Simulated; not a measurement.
Na4HgP2: several calculations on one system

## 1. Relaxation

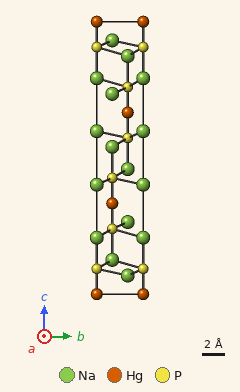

Starting structure of a crystal of Na$_{4}$HgP$_{2}$ (set up in R-3m). Style: ball-and-stick. Shown: the conventional cell (3 times the calculation's cell), along the a axis. Lengths and directions refer to the drawn axes.

The calculation used an electronic-structure code, DFT PBEsol, scalar-relativistic, plane waves, PAW.

Input
```yaml
crystal:
  lattice:
    - [2.5040010344, 1.4456856713, 8.48233]
    - [-2.5040010344, 1.4456856713, 8.48233]
    - [0.0, -2.8913713426, 8.48233]
  atoms:
    - { symbol: Na, position: [0.2075, 0.2075, 0.2075] }
    - { symbol: Na, position: [0.7925, 0.7925, 0.7925] }
    - { symbol: Na, position: [0.4019, 0.4019, 0.4019] }
    - { symbol: Na, position: [0.5981, 0.5981, 0.5981] }
    - { symbol: Hg, position: [0.0, 0.0, 0.0] }
    - { symbol: P, position: [0.0933, 0.0933, 0.0933] }
    - { symbol: P, position: [0.9067, 0.9067, 0.9067] }
basis:
  ecutwfc: 420
kpoints:
  mp_grid: { grid: [6, 6, 6] }
hamiltonian:
  xc: pbesol
scf:
  occupations: { method: gaussian, width: 0.02 }
output:
  forces: true
  stress: true
  eigenvalues: true
relax:
  adjacent_minimum: "off"
  f_tol: 0.005
  max_steps: 80
  cell: { stress_tol: 0.05 }
```

### Predict the outcome.

The largest moves relative to the cell, 0.013 Å, are those of Na3 and Na4. Na3 goes along +c. By element the largest moves are Na 0.013 Å, P 0.010 Å. Hg stays in place. Cell: a = b 5.008 → 4.973 Å (−0.7 %), c 25.447 → 25.384 Å (−0.2 %). Volume −1.7 %. Some distances before and after: Na1–P6 2.906 → 2.879 Å, Na1–Na4 3.238 → 3.217 Å, Na3–P6 2.959 → 2.938 Å, Na1–P7 3.008 → 2.987 Å. The space group stays R-3m (No. 166). After 2 accepted moves (3 points after the start) the energy has fallen by 0.7 meV per atom. The largest force component goes from 0.08 to 0.0012 eV/Å. The pressure goes from −0.32 to 0.00 GPa. At 1 point the geometry stayed and the basis and grid were re-selected for the new cell (energy shift of less than 0.05 meV per atom at most each time).

## 2. Relaxation

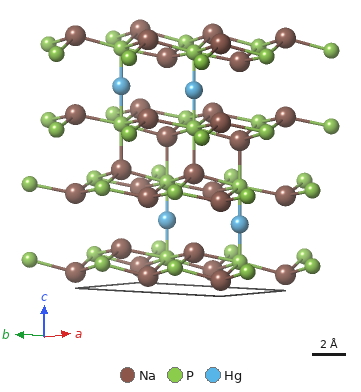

This is the input geometry for a relaxation of a slab of composition Na$_{4}$HgP$_{2}$ (cut from the R-3m phase). The picture is a ball-and-stick view of the 1 × 2 repeat of the cell, outlined in the plane, without the vacuum, seen from a free direction.

Case: (0 0 1) slab, atoms relaxed. The slab is the (0 0 1) face of Na4HgP2.

Method: DFT PBEsol, scalar-relativistic, plane waves, PAW.

The input:
```yaml
crystal:
  lattice:
    - [4.9726287224, 0.0, 0.0]
    - [-2.4863143612, 4.3064227972, 0.0]
    - [0.0, 0.0, 29.8699113672]
  atoms:
    - { symbol: Na, position: [0.0, 0.0, 0.2510887933] }
    - { symbol: P, position: [0.6666666667, 0.3333333333, 0.2787355719] }
    - { symbol: Na, position: [0.3333333333, 0.6666666667, 0.2996628555] }
    - { symbol: Hg, position: [0.6666666667, 0.3333333333, 0.3583630527] }
    - { symbol: Na, position: [0.0, 0.0, 0.4170632498] }
    - { symbol: P, position: [0.6666666667, 0.3333333333, 0.4379905334] }
    - { symbol: Na, position: [0.3333333333, 0.6666666667, 0.4656373121] }
    - { symbol: Na, position: [0.6666666667, 0.3333333333, 0.5343626879] }
    - { symbol: P, position: [0.3333333333, 0.6666666667, 0.5620094666] }
    - { symbol: Na, position: [0.0, 0.0, 0.5829367502] }
    - { symbol: Hg, position: [0.3333333333, 0.6666666667, 0.6416369473] }
    - { symbol: Na, position: [0.6666666667, 0.3333333333, 0.7003371445] }
    - { symbol: P, position: [0.3333333333, 0.6666666667, 0.7212644281] }
    - { symbol: Na, position: [0.0, 0.0, 0.7489112067] }
basis:
  ecutwfc: 420
kpoints:
  mp_grid: { grid: [6, 6, 1] }
hamiltonian:
  xc: pbesol
scf:
  occupations: { method: gaussian, width: 0.05 }
output:
  forces: true
  eigenvalues: true
relax:
  adjacent_minimum: "off"
  f_tol: 0.02
  max_steps: 60
efield:
  axis: 3
  dipole_correction: true
```

Q: What does the optimiser find from here?

A: The largest moves relative to the layer's centre, 0.15 Å, are those of Na1 and Na14. Na14 goes along the normal (−c). Largest moves by element: Na 0.15 Å, P 0.02 Å, Hg 0.01 Å. The lattice vectors keep their values. Among the contacts that change: Na1–P2 2.987 → 2.945 Å, Na12–Na14 3.217 → 3.187 Å, Na12–P13 2.938 → 2.962 Å, Hg11–P13 2.378 → 2.388 Å. Among the angles between lasting bonds that change: P2–Na1–P2 112.7° → 115.2°. Over 2 geometry steps the energy falls by 39.3 meV per cell of the calculation. The largest force component goes from 0.31 to 0.0066 eV/Å.

The end point in the same view:

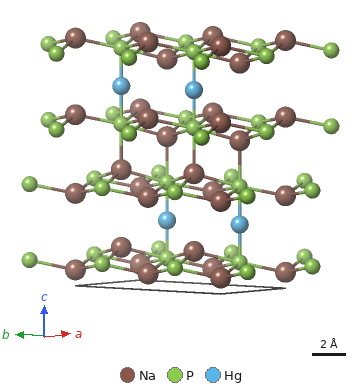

## 3. A change

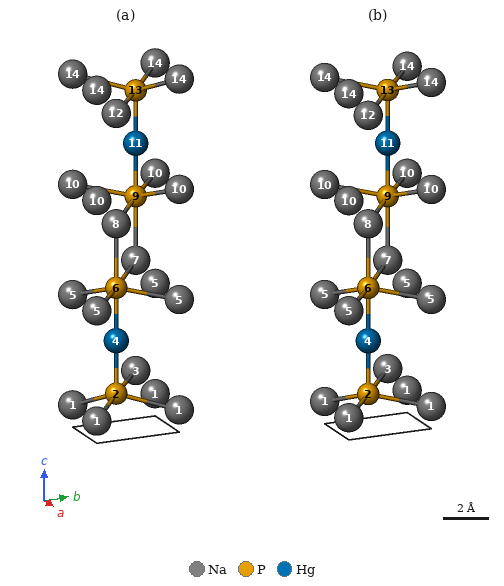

Left: a (0 0 1) slab of Na$_{4}$HgP$_{2}$ as cut from the relaxed bulk. Right: the same structure after one change, at the same scale. The picture is a ball-and-stick view of the cell of the calculation, outlined in the plane, without the vacuum, seen slightly off an axis.

These are results of DFT PBEsol, scalar-relativistic, plane waves, PAW, not measurements. (plane-wave cutoff 420 eV; occupations gaussian; no spin polarisation) The k-mesh is chosen for each cell (6×6×6, 6×6×1). Smearing widths differ between the runs.

The atoms of the slab are relaxed at the bulk's in-plane cell.

Q: What does the change do?

A: The surface energy (mean of the two faces) falls from 0.22 to 0.21 J/m². The top spacing, between the Na and P planes, goes from 0.83 to 0.66 Å (−20.7 %), the bottom one (Na to P) from 0.83 to 0.66 Å (−20.7 %). The lattice vectors keep their values. The largest moves relative to the layer's centre, 0.15 Å, are those of Na1 and Na14. Na14 goes along the normal (−c). By element the largest moves are Na 0.15 Å, P 0.02 Å, Hg 0.01 Å. Some distances before and after: Na–P 2.987 → 2.945 to 2.989 Å, Na–P 2.938 → 2.936 to 2.962 Å, Hg–P 2.378 → 2.383 to 2.388 Å.

Wall time of the runs, where recorded: PBEsol single point (2 runs, 7 to 14 atoms), 41 to 43 s each; PBEsol cell relaxation (7 atoms), 46 s; PBEsol relaxation (14 atoms), 2 min. They ran on one thread (processor not recorded). This isn't a like-for-like benchmark. The program was a development build.
